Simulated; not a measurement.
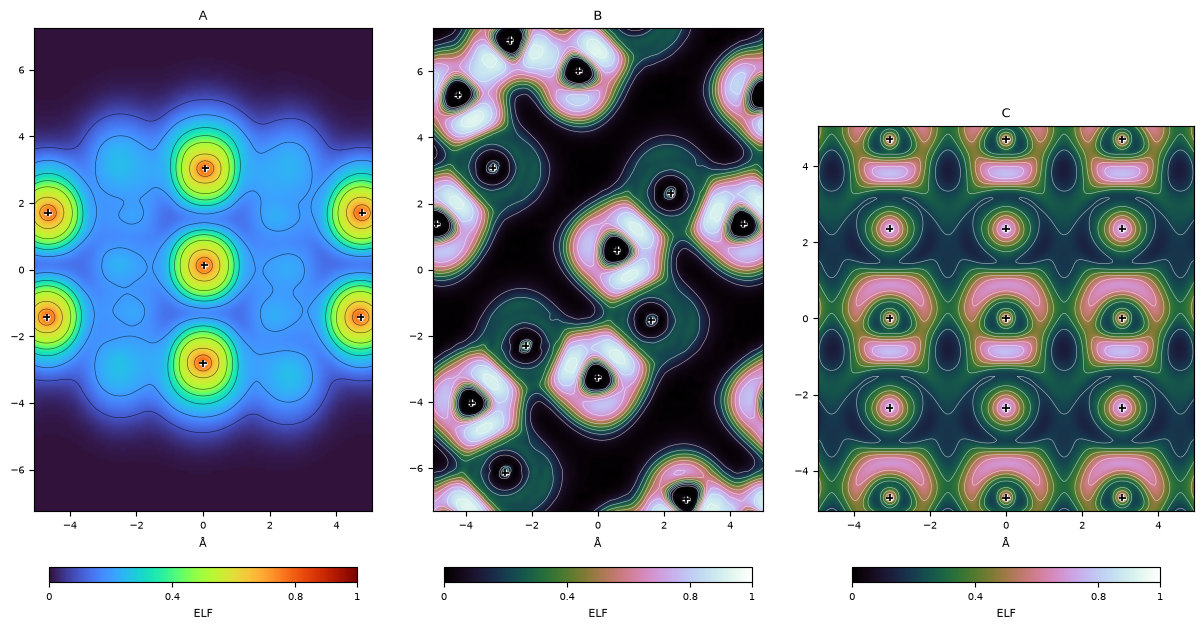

The electron localisation function of 3 systems, each on a plane through atoms (crosses mark nuclei in the plane).

All numbers below come from an electronic-structure code, DFT PBE, scalar-relativistic, plane waves, PAW.

System 1: Au (slab), the (110) plane of the calculation cell, a cut from vacuum to vacuum. Not relaxed (largest force component 0.7 eV/Å); computed without spin polarisation.

System 2: Ga₁₇P₁₉ (cell charge +2, with a compensating background) (cell with a defect), the (011̄) plane of the calculation cell. 

System 3: SiNi, the (010) plane of the conventional cell. Space group Pmmn; computed without spin polarisation.

```cif
data_structure
_symmetry_space_group_name_H-M 'P 1'
_symmetry_Int_Tables_number 1
_cell_length_a 3.0553
_cell_length_b 3.2583
_cell_length_c 4.7094
_cell_angle_alpha 90.000
_cell_angle_beta 90.000
_cell_angle_gamma 90.000
_cell_volume 46.88
loop_
_atom_site_label
_atom_site_type_symbol
_atom_site_fract_x
_atom_site_fract_y
_atom_site_fract_z
_atom_site_occupancy
Si1 Si 0.50000 0.50000 0.84318 1
Si2 Si 0.00000 0.00000 0.15682 1
Ni1 Ni 0.50000 0.50000 0.34231 1
Ni2 Ni 0.00000 0.00000 0.65769 1
```

**Which map belongs to which system?**

Panel A is system 1, Au: the plane holds Au. Panel B is system 2, Ga₁₇P₁₉: the plane holds P and Ga. P–P (2.28 Å): the ELF peaks at about 0.90 between the atoms, as expected for localised, covalent bonding. Panel C is system 3, SiNi: the plane holds Si and Ni. Si–Ni (2.36 Å): the ELF peaks at about 0.70 in the valence shell of Si, 0.9 Å from its nucleus, and is about 0.45 at the midpoint.

Wall times: PBE single point (15 atoms), 45 s on 8 threads of Intel Xeon Platinum 8488C (Sapphire Rapids); PBE cell relaxation (4 atoms), 2.1 min on one thread of Arm Neoverse V2; PBE relaxation (36 atoms), 2.3 min on 4 threads of Arm Neoverse V1. Launch command of the longest: `dft run input.yaml --threads 4 --pin off --max-ram 10240MiB --backend cpu --events-out ev --progress --plain --runs-dir out`. Each time covers all that its run computed. The hosts were shared, and the program was a development build.
